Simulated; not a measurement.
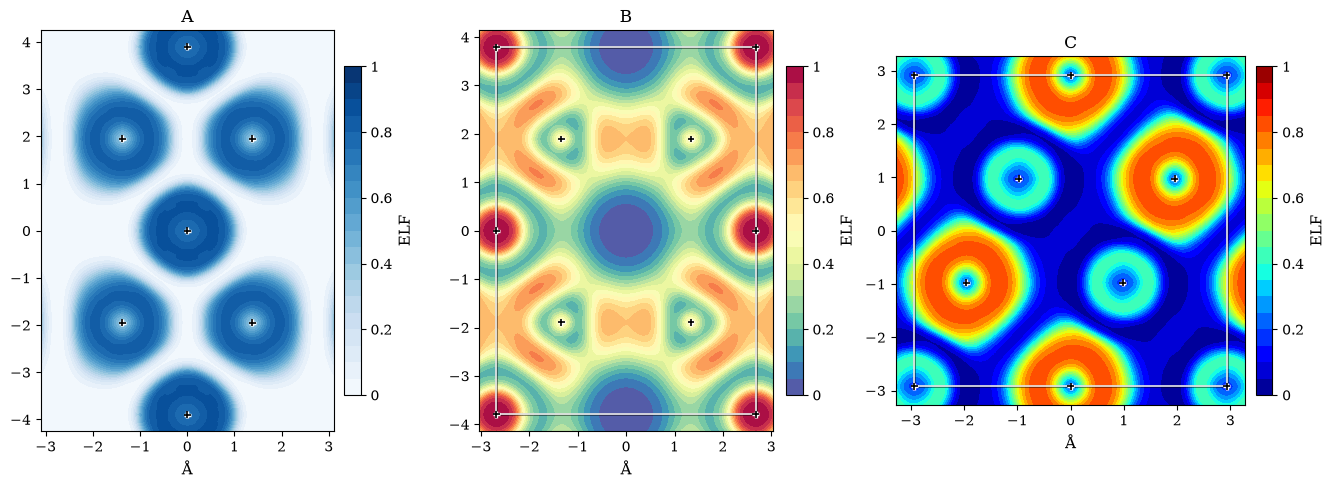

The electron localisation function of 3 systems, each on a plane through atoms (crosses mark nuclei in the plane).

All numbers below come from DFT PBE, scalar-relativistic, plane waves, PAW.

System 1: MgO, the (110) plane of the conventional cell. Space group R-3m.

```
Mg O
1.0
     2.38414    0.00000   -2.38414
    -2.38414    2.38414    0.00000
     3.38548    3.38548    3.38548
Mg O
3 3
Cartesian
  0.0000 0.0000 0.0000
  1.9232 1.9232 -0.4610
  1.4623 3.8464 1.4623
  -0.2305 2.1537 -0.2304
  1.6927 1.6927 1.6927
  3.6160 3.6159 1.2318
```

System 2: CoSi$_{2}$, the (011) plane of the conventional cell. Space group Fm-3m; a cell that goes back to a database of computed crystals (as listed there, or changed since), not necessarily the ambient phase; computed without spin polarisation.

System 3: CaF$_{2}$, the (011) plane of the conventional cell. Space group Fm-3m.

```yaml
crystal:
  lattice:
    - [5.51044, 0.00000, 0.00000]
    - [0.00000, 5.51044, 0.00000]
    - [0.00000, 0.00000, 5.51044]
  atoms:
    - { symbol: Ca, position: [0.00000, 0.00000, 0.00000] }
    - { symbol: Ca, position: [0.50000, 0.50000, 0.00000] }
    - { symbol: Ca, position: [0.50000, 0.00000, 0.50000] }
    - { symbol: Ca, position: [0.00000, 0.50000, 0.50000] }
    - { symbol: F, position: [0.25000, 0.25000, 0.25000] }
    - { symbol: F, position: [0.75000, 0.75000, 0.25000] }
    - { symbol: F, position: [0.75000, 0.25000, 0.75000] }
    - { symbol: F, position: [0.25000, 0.75000, 0.75000] }
    - { symbol: F, position: [0.75000, 0.25000, 0.25000] }
    - { symbol: F, position: [0.25000, 0.75000, 0.25000] }
    - { symbol: F, position: [0.25000, 0.25000, 0.75000] }
    - { symbol: F, position: [0.75000, 0.75000, 0.75000] }
```

Which map belongs to which system?

Answer. Panel A is system 3, CaF$_{2}$: the plane holds Ca and F. Ca–F (2.39 Å): the ELF is about 0.05 at the midpoint; an ionic contact with no shared pair. Panel B is system 2, CoSi$_{2}$: the plane holds Co and Si. Co–Si (2.32 Å): the ELF peaks at about 0.75 in the valence shell of Si, 0.9 Å from its nucleus, and is about 0.50 at the midpoint. Panel C is system 1, MgO: the plane holds Mg and O. Mg–O (2.18 Å): the ELF peaks at about 0.85 in the valence shell of O, 0.6 Å from its nucleus, and is about 0.35 at the midpoint (an ionic contact with no shared pair).

Wall-clock times: PBE single point (2 atoms), 3.6 s on one thread of Arm Neoverse N1; PBE cell relaxation (2 runs, 3 atoms), 2.6 to 7.3 s each on 4 threads of Arm Neoverse V1. Launch command of the longest: `dft run input.yaml --threads 4 --pin off --max-ram 8192MiB --backend cpu --events-out ev --progress --plain --runs-dir out`. This isn't a like-for-like benchmark. The hosts were shared, and the program was a development build.
